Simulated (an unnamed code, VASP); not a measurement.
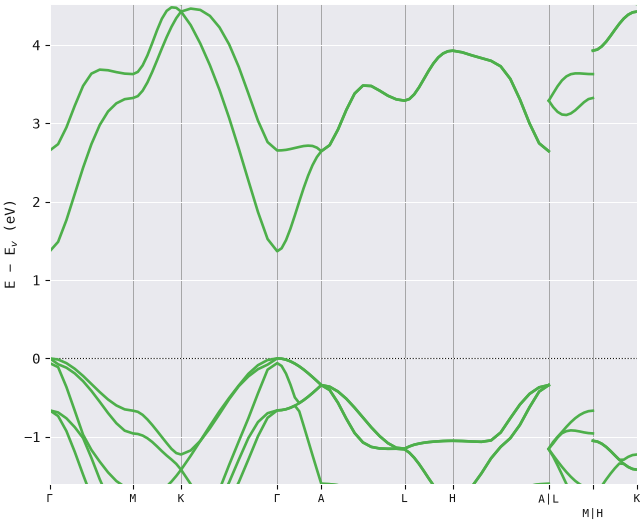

Band structure. Energies are counted from the top of the valence band.

Q: Which of these calculations gave it?
A. Be₃Te₂Se, space group Imm2, 6 atoms in the primitive cell (a = 6.75 Å, b = 6.75 Å, c = 6.75 Å, α = 146.41°, β = 59.95°, γ = 131.89°); PBE
B. wurtzite AgI, space group P6_3mc (No. 186), 4 atoms in the cell, relaxed with r2SCAN (a = 4.651 Å, c = 7.598 Å (hexagonal axes)); PBE
C. cubic perovskite-type CsSnBr₃, space group Pm-3m (No. 221), 5 atoms in the cell (cubic a = 5.839 Å); HSE06

A: B. The material is gapped. The gap along this path is 1.37 eV and direct: both edges lie at Γ. Two bands meet at the valence-band top at Γ: it is doubly degenerate (spin aside). The next level lies only 0.06 eV lower. The top valence band spans 1.3 eV and the lowest conduction band 3.1 eV. A hexagonal (primitive) lattice: the path Γ–M–K–Γ–A–L–H–A|L–M|H–K runs through the special points of its Brillouin zone.

Method: PBE, unnamed-code PAW set, no spin polarisation, no spin-orbit coupling, 6×6×4 k mesh, 420 eV cutoff, Fermi-Dirac smearing of 0.02 eV (unnamed code).

Spin-orbit coupling is left out, which matters for I. LDA, GGA and most meta-GGA functionals understate gaps.

The unnamed code was a development build.
